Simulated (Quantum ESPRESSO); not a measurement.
**A series of single points on CeO**

System: CeO (Fm-3m, 2 atoms in the cell).
Method: Kohn-Sham DFT of a periodic cell, PBE, SSSP 1.3 efficiency PBE, spin-polarised (Quantum ESPRESSO 7.5).

The 7 runs differ only in the geometry, by an even scaling of the cell at fixed fractional positions. The structure derives from a Materials Project entry.

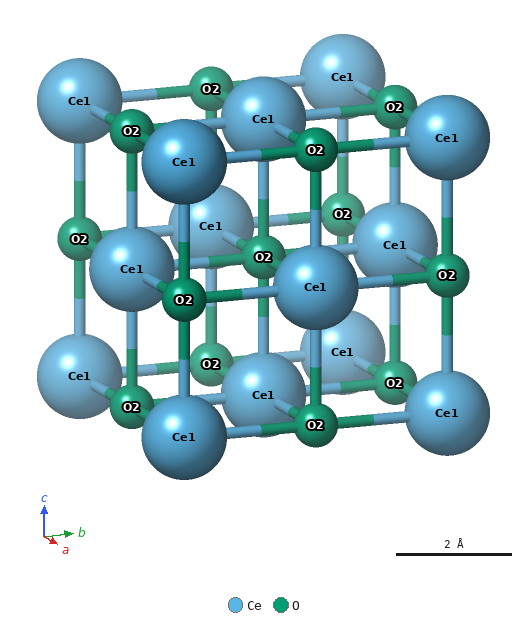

Figure 1. The structure of run 4 (ball-and-stick view of the cell 4 times as large as that of the calculation, set on its symmetry axes, seen slightly off an axis; atoms are numbered from 1 in the order of the input).

## Input file of run 4
```
&CONTROL
  calculation = 'scf'
  prefix = 'pwscf'
  outdir = './tmp'
  pseudo_dir = './pseudo'
  tprnfor = .true.
  tstress = .true.
  disk_io = 'low'
/
&SYSTEM
  ibrav = 0
  nat = 2
  ntyp = 2
  ecutwfc = 55
  ecutrho = 440
  nbnd = 18
  occupations = 'smearing'
  smearing = 'fd'
  degauss = 0.00367493
  nspin = 2
  starting_magnetization(1) = 0.0833
  starting_magnetization(2) = 0
/
&ELECTRONS
  conv_thr = 4d-10
  electron_maxstep = 120
  mixing_beta = 0.3
/
ATOMIC_SPECIES
Ce   140.1160 Ce.paw.z_12.atompaw.wentzcovitch.v1.2.upf
O     15.9990 O.pbe-n-kjpaw_psl.0.1.UPF
CELL_PARAMETERS angstrom
   0.0000000000    2.4831414422    2.4831414422
   2.4831414422    0.0000000000    2.4831414422
   2.4831414422    2.4831414422    0.0000000000
ATOMIC_POSITIONS crystal
Ce     0.0000000000    0.0000000000    0.0000000000
O      0.5000000000    0.5000000000    0.5000000000
K_POINTS automatic
9 9 9 0 0 0
```

## File pp_density.in of run 4
```
&INPUTPP
  prefix = 'pwscf'
  outdir = './tmp'
  filplot = 'density.dat'
  plot_num = 0
/
&PLOT
  nfile = 1
  filepp(1) = 'density.dat'
  iflag = 3
  output_format = 6
  fileout = 'density.cube'
/
```

## File pp_potential.in of run 4
```
&INPUTPP
  prefix = 'pwscf'
  outdir = './tmp'
  filplot = 'potential.dat'
  plot_num = 11
/
&PLOT
  nfile = 1
  filepp(1) = 'potential.dat'
  iflag = 3
  output_format = 6
  fileout = 'potential.cube'
/
```

## File pp_spin.in of run 4
```
&INPUTPP
  prefix = 'pwscf'
  outdir = './tmp'
  filplot = 'spin.dat'
  plot_num = 6
/
&PLOT
  nfile = 1
  filepp(1) = 'spin.dat'
  iflag = 3
  output_format = 6
  fileout = 'spin.cube'
/
```

Command:
```bash
OMP_NUM_THREADS=1 pw.x -in pw.in > pw.out
OMP_NUM_THREADS=1 pp.x -in pp_density.in > pp_density.out
OMP_NUM_THREADS=1 pp.x -in pp_potential.in > pp_potential.out
OMP_NUM_THREADS=1 pp.x -in pp_spin.in > pp_spin.out
```

Run 5 has the same physical settings and fractional positions; its lattice vectors (Å) are:
```
   0.000000    2.499587    2.499587
   2.499587    0.000000    2.499587
   2.499587    2.499587    0.000000
```

## Results, with one run withheld

```csv
run,volume per atom (Å³),"free energy per atom, from the lowest run given (meV)",pressure (GPa)
1,14.392,43.46,13.30
2,14.699,21.77,9.18
3,15.005,7.56,5.49
4,15.311,0.00,2.20
5,15.617,?,?
6,15.923,2.17,−3.38
7,16.230,10.69,−5.74
```

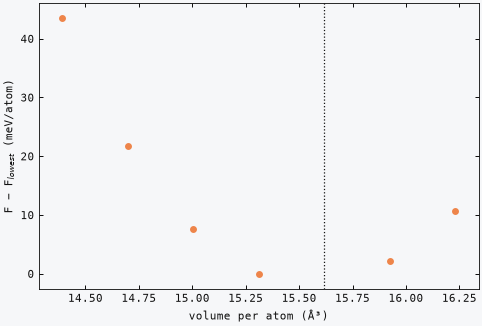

Figure 2. Free energy per atom of the runs given; the dotted line marks run 5.

Fit the runs given and predict run 5.

A cubic polynomial in V^(−2/3) (the Birch–Murnaghan form), fitted to the 6 runs given, misses them by at most 0.02 meV per atom. With x = V^(−2/3) − 0.16270 Å⁻², it reads F = 1.2563 + 2710.8 x + 6.225e+05 x² + 1.1554e+06 x³ (meV per atom). At run 5 it gives −1.58 meV per atom, and the run itself gives −1.57. The slope of the fit gives a pressure −dF/dV of −0.61 GPa there, and the run prints −0.75 GPa. The two needn't agree exactly: the fit is approximate, and the printed stress carries an error of its own. The fit has its minimum at 15.551 Å³ per atom, where V d²F/dV² gives 145 GPa: the bulk modulus at this level, since symmetry fixes the shape and the positions.

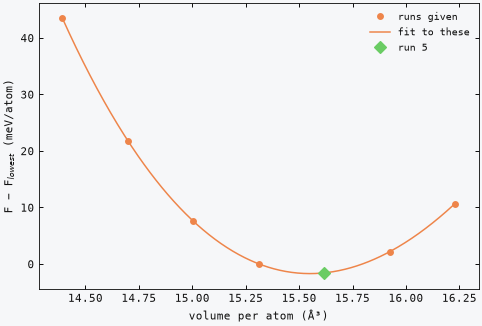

Figure 3. The fit and the withheld run.

## Some lines of the output (run 5)
```
[...]
     total energy              =    -523.98269478 Ry
     total energy              =    -523.98275017 Ry
     total energy              =    -523.98275304 Ry
     total energy              =    -523.98275368 Ry
     total energy              =    -523.98275659 Ry
     total energy              =    -523.98275693 Ry
     total energy              =    -523.98275692 Ry
     total energy              =    -523.98275694 Ry
     total energy              =    -523.98275695 Ry
     the Fermi energy is    16.2757 ev
!    total energy              =    -523.98275695 Ry
     The total energy is F=E-TS. E is the sum of the following terms:
     Computing stress (Cartesian axis) and pressure
          total   stress  (Ry/bohr**3)                   (kbar)     P=       -7.47
```

Run times: 7 timed runs behind this (PBE single point; inputs of 2 atoms) took 67 to 96 s of wall time each (median 78 s), on one thread of Arm Neoverse V2. The hosts were shared with other jobs.
